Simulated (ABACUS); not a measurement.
**Energy of CaAlSiH along an even scaling of the cell**

System: CaAlSiH (4 atoms in the cell).
Method: Kohn-Sham DFT of a periodic cell, PBE, PseudoDojo NC SR 0.4.1 PBE standard, no spin polarisation (ABACUS 3.10.1).

The 7 runs differ only in the geometry, by an even scaling of the cell at fixed fractional positions. The structure derives from a Materials Project entry.

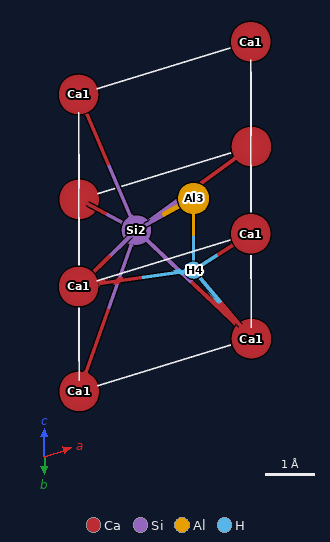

Figure 1. The structure of run 4 (ball-and-stick view of the cell of the calculation, seen at an oblique angle; atoms are numbered from 1 in the order of the input).

## The input of run 4
```
INPUT_PARAMETERS
suffix              CaAlSiH
calculation         scf
basis_type          pw
pseudo_dir          ./
symmetry            1
dft_functional      pbe
ecutwfc             73
pseudo_rcut         10
nspin               1
nbands              13
ks_solver           dav
smearing_method     fd
smearing_sigma      0.00367493
scf_thr             1e-08
scf_nmax            100
mixing_type         broyden
mixing_beta         0.7
cal_force           1
cal_stress          1
kpar                4
```

## File STRU of run 4
```
ATOMIC_SPECIES
Ca 40.0780 Ca.upf
Si 28.0850 Si.upf
Al 26.9815 Al.upf
H 1.0080 H.upf

LATTICE_CONSTANT
1.8897261246

LATTICE_VECTORS
4.1432802295 0.0000000000 0.0000000000
-2.0716401147 3.5881859337 0.0000000000
0.0000000000 0.0000000000 4.6982260000

ATOMIC_POSITIONS
Direct

Ca
0.0
1
0.0000000000 0.0000000000 0.9999210000 1 1 1

Si
0.0
1
0.3333333333 0.6666666667 0.5658920000 1 1 1

Al
0.0
1
0.6666666667 0.3333333333 0.4571120000 1 1 1

H
0.0
1
0.6666666667 0.3333333333 0.0837750000 1 1 1
```

## File KPT of run 4
```
K_POINTS
0
Gamma
8 8 6 0 0 0
```

Command:
```bash
OMP_NUM_THREADS=1 mpirun -np 4 abacus > log
```

Run 2 differs from it as follows:
```diff
-4.1432802295 0.0000000000 0.0000000000
--2.0716401147 3.5881859337 0.0000000000
-0.0000000000 0.0000000000 4.6982260000
+4.0872830917 0.0000000000 0.0000000000
+-2.0436415458 3.5396909899 0.0000000000
+0.0000000000 0.0000000000 4.6347286757
```

## Results, with one run withheld

```csv
run,volume per atom (Å³),"free energy per atom, from the lowest run given (meV)",pressure (GPa),gap on the mesh (eV)
1,16.414,13.19,4.35,0.35
2,16.763,?,?,?
3,17.113,1.22,1.23,0.37
4,17.462,0.00,−0.12,0.37
5,17.811,1.57,−1.33,0.38
6,18.160,5.66,−2.43,0.39
7,18.510,12.04,−3.43,0.39
```

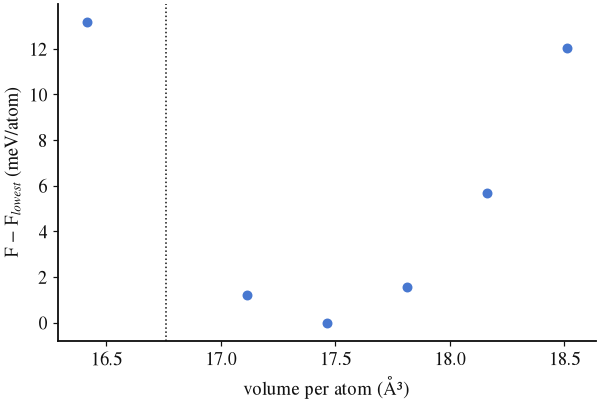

Figure 2. Free energy per atom of the runs given; the dotted line marks run 2.

Estimate the energy of run 2 from the others.

A cubic polynomial in V^(−2/3) (the Birch–Murnaghan form), fitted to the 6 runs given, misses them by under 0.01 meV per atom. With x = V^(−2/3) − 0.14804 Å⁻², it reads F = 0.16533 − 490.83 x + 3.5523e+05 x² − 72282 x³ (meV per atom). At run 2 it gives 5.51 meV per atom, and the run itself gives 5.51. The slope of the fit gives a pressure −dF/dV of 2.72 GPa there, and the run prints 2.71 GPa. The fit has its minimum at 17.434 Å³ per atom, where V d²F/dV² gives 64.2 GPa. Cell shape and fractional positions are held, so this is the stiffness under even scaling; the relaxed bulk modulus wasn't computed. The gap on the mesh goes, without turning, from 0.35 eV in run 1 to 0.39 eV in run 7; run 2 has 0.36 eV. These are gaps of this functional on this mesh, which can miss the band edges; they aren't the measured gap.

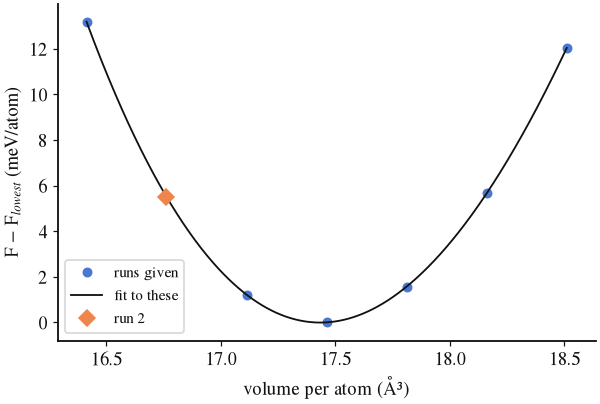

Figure 3. The fit and the withheld run.

## Some lines of the output (run 2)
```
[...]
                          Volume (Bohr^3) = 452.503
                             Volume (A^3) = 67.0539
 E_Fermi        0.5172449779         7.0374789619
 E_Fermi        0.5409542932         7.3600607450
 E_Fermi        0.5425432496         7.3816796057
 E_Fermi        0.5431955230         7.3905542409
 E_Fermi        0.5433890968         7.3931879469
 E_Fermi        0.5434471706         7.3939780823
 E_KS(sigma->0) -91.8035985318       -1249.0520369368
 E_Fermi        0.5434541311         7.3940727840
 final etot is -1249.052122 eV
 EFERMI = 7.394072784 eV
 TOTAL-PRESSURE: 27.091711 KBAR
 !FINAL_ETOT_IS -1249.0521219575184659 eV
```

Cost: 7 timed runs behind this (PBE equation of state; inputs of 4 atoms) needed 14 to 15 s of wall time each (median 15 s), on 4 MPI ranks of Intel Xeon Platinum 8488C (Sapphire Rapids). The hosts were shared with other jobs, which can slow a run.
